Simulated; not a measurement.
System: GaCo, space group Pm-3m (No. 221).

Starting cell:
```
Ga Co
1.0
     2.87800    0.00000    0.00000
     0.00000    2.87800    0.00000
     0.00000    0.00000    2.87800
Ga Co
1 1
Direct
  0.50000 0.50000 0.50000
  0.00000 0.00000 0.00000
```

How it was computed, with an electronic-structure code: all-electron LAPW DFT, collinear spins; energies at scaled volumes of the given cell, shape and fractions fixed, counted from the fit's minimum, third-order Birch-Murnaghan fit. Level: PBE, collinear spin.

k mesh 9×9×9; occupations Fermi–Dirac; smearing width 0.05 eV; potentials all electron LAPW, scalar relativistic; program settings basis error eV/atom 0.0005.

Describe the result: the energy and pressure against volume. The volume takes the values 11.20, 11.44, 11.68, 11.92, 12.16, 12.40, 12.63 Å³/atom.

A third-order Birch–Murnaghan fit gives V0 = 11.97 Å³/atom, B0 = 176 GPa and B′ = 4.9. The energy is 30.41 meV/atom at volume 11.20 Å³/atom and 18.39 meV/atom at 12.63 Å³/atom; the lowest computed point is at volume 11.92 Å³/atom (0.09 meV/atom). The pressure falls from 13.61 GPa at volume 11.20 Å³/atom to −8.32 GPa at 12.63 Å³/atom, and changes sign near 11.97 Å³/atom.

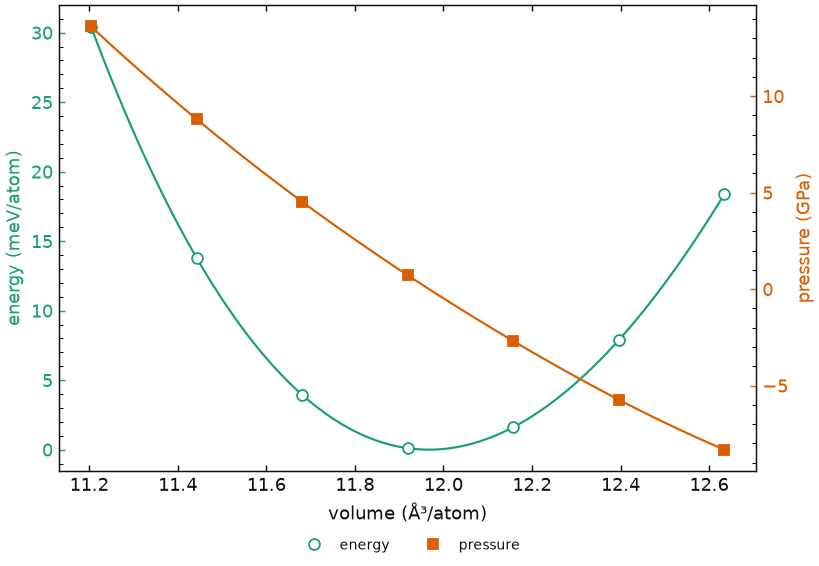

Caveats: the program warns: seeded moment not kept.

Run time: the PBE equation of state behind this (2 atoms in its input) took 1.8 min on 2 threads of Intel Xeon Platinum 8375C (Ice Lake). The host was shared, so the time is rough. The program was a development build.
